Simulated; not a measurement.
Structure data:

```yaml
crystal:
  lattice:
    - [5.06745, 0.08907, -0.02516]
    - [0.08907, 4.93421, 0.01968]
    - [-0.02516, 0.01968, 4.84514]
  atoms:
    - { symbol: Zn, position: [0.99013, 0.49880, 0.49870] }
    - { symbol: Zn, position: [0.49517, 0.50120, 0.00213] }
    - { symbol: Zn, position: [0.49870, 0.99388, 0.49880] }
    - { symbol: Zn, position: [0.99456, 0.99647, 0.00162] }
    - { symbol: O, position: [0.40581, 0.08561, 0.91422] }
    - { symbol: O, position: [0.08067, 0.91228, 0.41341] }
    - { symbol: O, position: [0.90640, 0.41011, 0.08801] }
    - { symbol: O, position: [0.58471, 0.58714, 0.58743] }
    - { symbol: O, position: [0.40963, 0.41231, 0.41034] }
    - { symbol: O, position: [0.08115, 0.58591, 0.91567] }
    - { symbol: O, position: [0.90820, 0.08569, 0.58910] }
    - { symbol: O, position: [0.58626, 0.91279, 0.08917] }
```

> What does this file describe?

The solid is ZnO$_{2}$. No symmetry beyond translations is left (P1). It is a distorted form of a primitive cubic structure, space group Pa-3 (No. 205) within 0.45 Å: pyrite. In the cell are 4 Zn, 8 O, which makes 4 formula units.

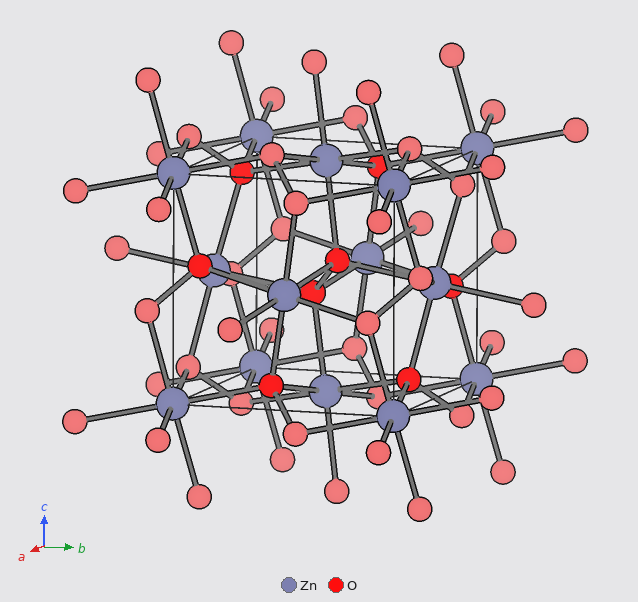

Ball-and-stick representation of a periodic structure, projected slightly off an axis. The parallelepiped is the unit cell. Atoms just outside the outline that bond to atoms inside are added, in fainter colours. Colours: zinc blue, oxygen red.

Starting structure: a structure listed in the Materials Project. The cell was then strained or its atoms displaced on purpose. An electronic-structure calculation with the program was run on it.

The PBE single point behind this (12 atoms in its input) took 12 s on 2 threads of Arm Neoverse V2, with a peak memory of 0.46 GiB. The command was `dft run input.yaml --threads 2 --pin off --max-ram 5120MiB --backend cpu --events-out ev --progress --plain --runs-dir out`. The host was shared, so the time is rough. The program was a development build.
